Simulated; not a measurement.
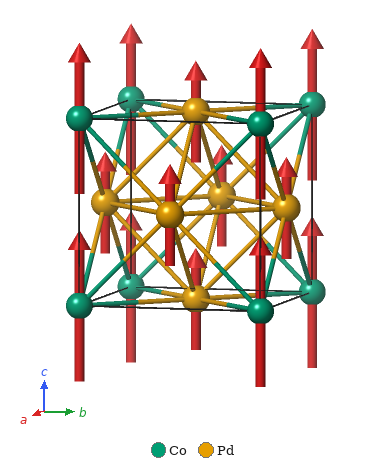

The image is a ball-and-stick drawing of a crystal, viewed slightly off an axis. Lines trace the edges of the simulation cell. Arrows are the site magnetic moments above 0.25 μB; longer means larger, and red and blue are up and down (without spin-orbit coupling the axis itself is arbitrary).

This is the state reached for CoPd$_{3}$. Calculation details: DFT PBE, scalar-relativistic, plane waves, PAW; cutoff 420 eV, a 12×12×12 mesh of k-points, Gaussian smearing of 0.1 eV, collinear spins.

Q: What do the arrows say about the order?

A: Ferromagnetic (within this cell). Site moments: 1 Co +1.9 μB and 3 Pd +0.3 μB. The net spin moment of the whole cell is 2.8 μB.

It goes back to a structure as deposited in the Crystallography Open Database, with elements exchanged, so it need not be a known form of the compound. The cell was then strained or its atoms displaced on purpose. An electronic-structure calculation with the program was run on it.

At this level of theory the cell isn't at rest (compressed, at 50 GPa), so its distances can differ from those at equilibrium, the more so the softer the solid, and its magnetic state may change on relaxation.

The PBE single point behind this (4 atoms in its input) took 27 s of wall time on one thread (processor not recorded). The program was a development build.
